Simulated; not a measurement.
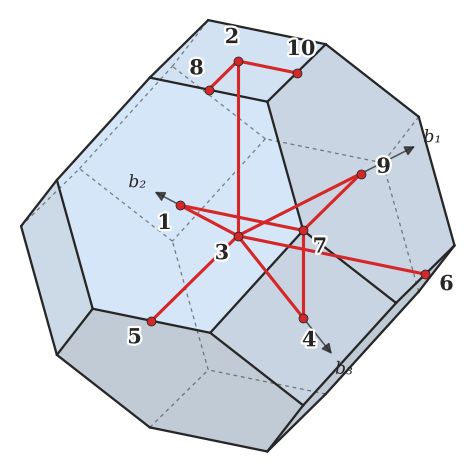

The first Brillouin zone of a body-centred orthorhombic lattice (oI; extended symbol oI1) is drawn with its special points numbered. Crystal: Mg2SnO4, coordinates from a relaxation with DFT, r2SCAN, plane waves, PAW. Symmetry computed with spglib at a tolerance of 0.002 Å; standard conventional cell.

a = 6.045 Å, b = 6.216 Å, c = 8.597 Å, α = 90.00°, β = 90.00°, γ = 90.00°.

Labels and path follow the convention of Hinuma et al. (2017), as computed by seekpath; the arrows show the directions of the reciprocal primitive vectors b₁, b₂, b₃, in which coordinates are given.

Give the label and coordinates of each numbered point.

| no. | label | coordinates |
| --- | --- | --- |
| 1 | R | (0, 1/2, 0) |
| 2 | X | (1/2, 1/2, −1/2) |
| 3 | Γ | (0, 0, 0) |
| 4 | T | (0, 0, 1/2) |
| 5 | Σ₀ | (−0.374, 0.374, 0.374) |
| 6 | Y₀ | (0.381, −0.381, 0.381) |
| 7 | W | (1/4, 1/4, 1/4) |
| 8 | F₂ | (0.374, 0.626, −0.374) |
| 9 | S | (1/2, 0, 0) |
| 10 | U₀ | (0.619, 0.381, −0.381) |

Run time: the r2SCAN relaxation behind this (14 atoms in its input) needed 33 s on one NVIDIA H100 GPU, with 2 threads of AMD EPYC 7R13 (Zen 3). The host was shared, and the program was a development build.
